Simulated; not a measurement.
A periodic structure is given below.

```cif
data_structure
_symmetry_space_group_name_H-M 'P 1'
_symmetry_Int_Tables_number 1
_cell_length_a 4.1334
_cell_length_b 4.1334
_cell_length_c 4.1334
_cell_angle_alpha 90.000
_cell_angle_beta 90.000
_cell_angle_gamma 90.000
_cell_volume 70.62
loop_
_atom_site_label
_atom_site_type_symbol
_atom_site_fract_x
_atom_site_fract_y
_atom_site_fract_z
_atom_site_occupancy
Ti1 Ti 0.00000 0.50000 0.50000 1
Ti2 Ti 0.50000 0.00000 0.50000 1
Ti3 Ti 0.50000 0.50000 0.00000 1
Nb1 Nb 0.00000 0.00000 0.00000 1
```

**Work out the structure from the coordinates.**

The material is Ti₃Nb. The atoms follow space group Pm-3m (No. 221); the Bravais lattice is primitive cubic. It adopts the structure known as Cu₃Au (L1₂) type. Atoms per cell: 4 (3 Ti, 1 Nb). Each Ti has eight Ti and four Nb in a cuboctahedral arrangement (2.92 Å to Ti, 2.92 Å to Nb). Around each Nb lie twelve Ti in a cuboctahedral arrangement at 2.92 Å. The bonds build a three-dimensional framework.

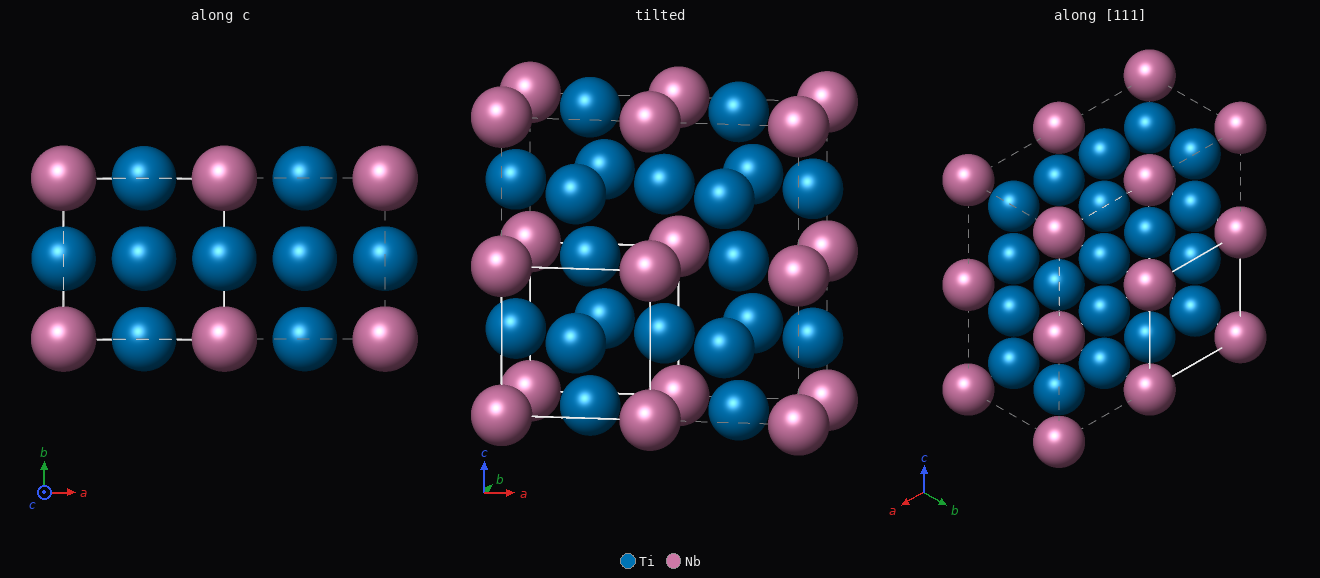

Shown here is a spheres-only view of the crystal, taken along the c axis, slightly off an axis and along [111]. The conventional unit cell (solid box) is repeated to 2×1×2 cells.

Provenance: a structure listed in the Materials Project. Earlier steps of the study may have refined or changed the cell and positions. The program was used for an electronic-structure calculation on it.

At this level of theory the cell isn't at rest (stretched, at -9 GPa), so its distances can differ from those at equilibrium, the more so the softer the solid.

Run time: the LDA single point behind this (4 atoms in its input) took 1.6 s of wall time on one thread (processor not recorded). The program was a development build.
